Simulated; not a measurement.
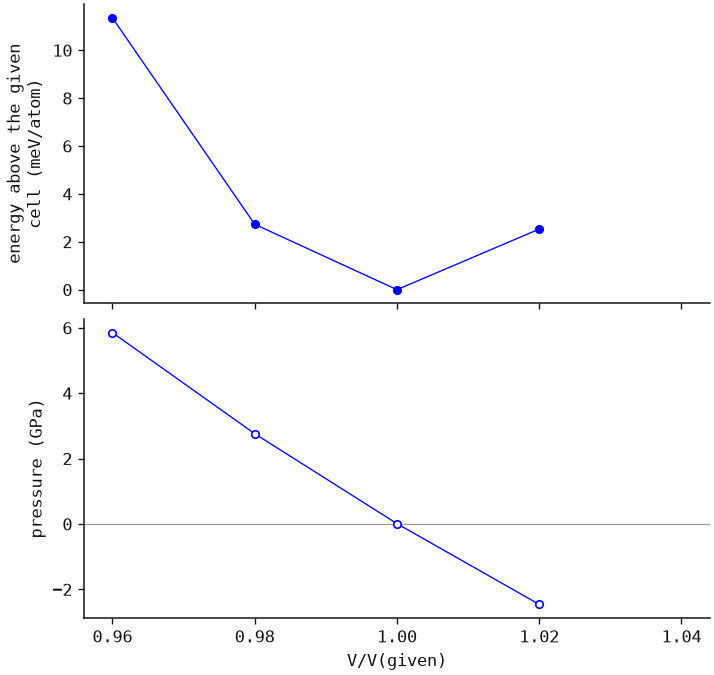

The picture above shows the energy above the given cell and pressure against V/V(given) for FeSe₂, space group Pnnm (No. 58).

Cell as given: a = 4.753 Å, b = 5.727 Å, c = 3.565 Å, α = 90.00°, β = 90.00°, γ = 90.00°; 6 atoms.

How it was computed, with an electronic-structure code: plane-wave density functional theory, PAW datasets, Gaussian smearing 0.05 eV: equation of state, the given zero-pressure cell scaled in volume with shape and atoms relaxed (as far as symmetry leaves them free). Level: PBE with D3(BJ)-ATM, collinear spin. The state reached is without moments.

- exact exchange fraction: 0
- fraction rule: fixed
- exchange screening: 0 1/Å
- wave cutoff: 420 eV
- k mesh: 6×4×6

V(given) is 16.17 Å³/atom.

The point at V/V(given) 1.04 is left out of the plot. What does the calculation give there?

```
V/V(given)  energy above the given cell (meV/atom)  pressure (GPa)
      1.04                                    9.74           -4.65
```

Keep in mind: a gap on the mesh alone may be smaller or close between its points; in some of the runs the starting moments died away.

Timing: 5 of the runs behind this (inputs of 6 atoms) took 30 to 59 s of wall time each (median 48 s), on 4 threads of Arm Neoverse V1. Launch command: `dft run input.yaml --threads 4 --pin off --max-ram 8192MiB --backend cpu --events-out ev --progress --plain --runs-dir out`. The hosts were shared with other jobs. The program was a development build.
